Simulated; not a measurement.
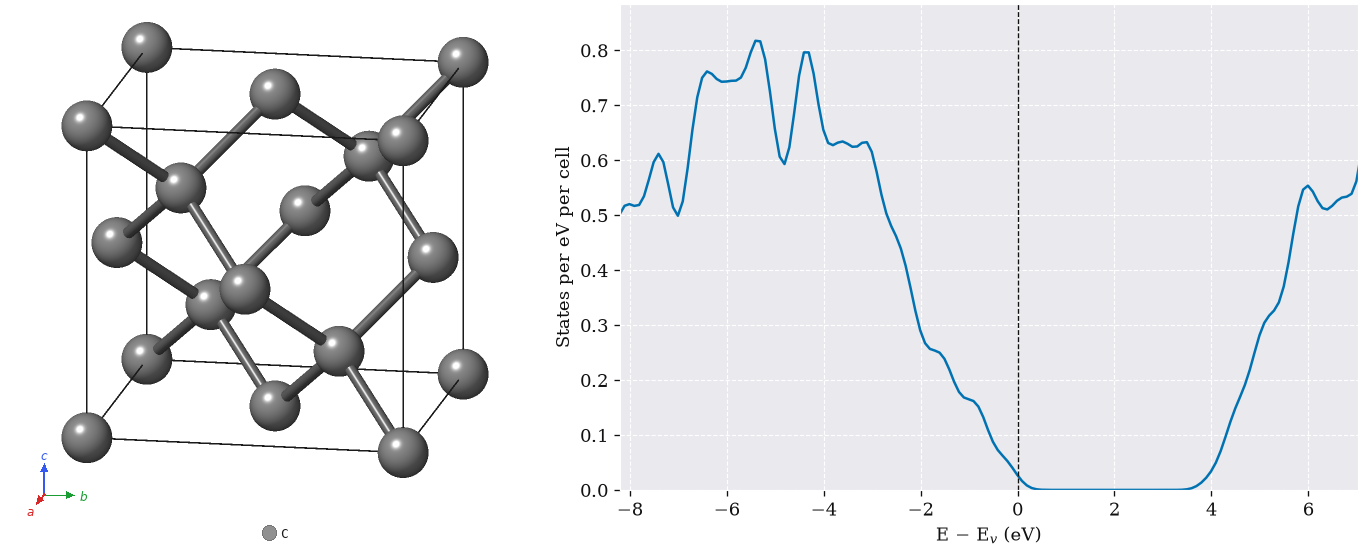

Density of states, beside the structure. Energies are counted from the top of the valence band. The DOS curve is built from the levels of the k mesh with Gaussians 0.55 eV wide, which also blur the band edges; ripples of that width can come from the mesh.

The input:

```yaml
crystal:
  lattice:
    - [0.0, 1.78337, 1.78337]
    - [1.78337, 0.0, 1.78337]
    - [1.78337, 1.78337, 0.0]
  atoms:
    - { symbol: C, position: [0.75, 0.75, 0.75] }
    - { symbol: C, position: [0.5, 0.5, 0.5] }
kpoints:
  mp_grid: { grid: [13, 13, 13] }
  band_path:
    path:
      - [0.0, 0.0, 0.0]
      - [0.5, 0.0, 0.5]
      - [0.5, 0.25, 0.75]
      - [0.375, 0.375, 0.75]
      - [0.0, 0.0, 0.0]
      - [0.5, 0.5, 0.5]
      - [0.625, 0.25, 0.625]
      - [0.5, 0.25, 0.75]
    npoints: 6
scf:
  occupations: { method: fermi_dirac, width: 0.05 }
hamiltonian:
  xc: pbesol
  pseudopotentials:
    kind: all_electron
    lapw: { basis_error: 0.001 }
    relativity: none
output:
  forces: true
  stress: true
  eigenvalues: true
```

System: diamond-type C, space group Fd-3m (No. 227), 2 atoms in the primitive cell.

PBEsol, all-electron LAPW, non-relativistic, no spin polarisation, no spin-orbit coupling, 13×13×13 k mesh, Fermi-Dirac smearing of 0.05 eV.

Metal or insulator, going by the density of states?

There is a gap; over the k points computed it is 4.03 eV (indirect; the smallest direct gap on the k mesh is 5.55 eV).

LDA, GGA and most meta-GGA functionals understate gaps. The cell is at −5 GPa in this functional. At ambient pressure diamond is metastable; the stable form of carbon is graphite.

Time and hardware: the PBEsol band structure behind this (2 atoms in its input) took 6.4 s on one thread of Arm Neoverse V1, with a peak memory of 0.24 GiB. The command was `dft run input.yaml --threads 1 --pin off --max-ram 3072MiB --backend cpu --events-out ev --progress --plain --runs-dir out`. The host was shared, so the time is rough. The program was a development build.
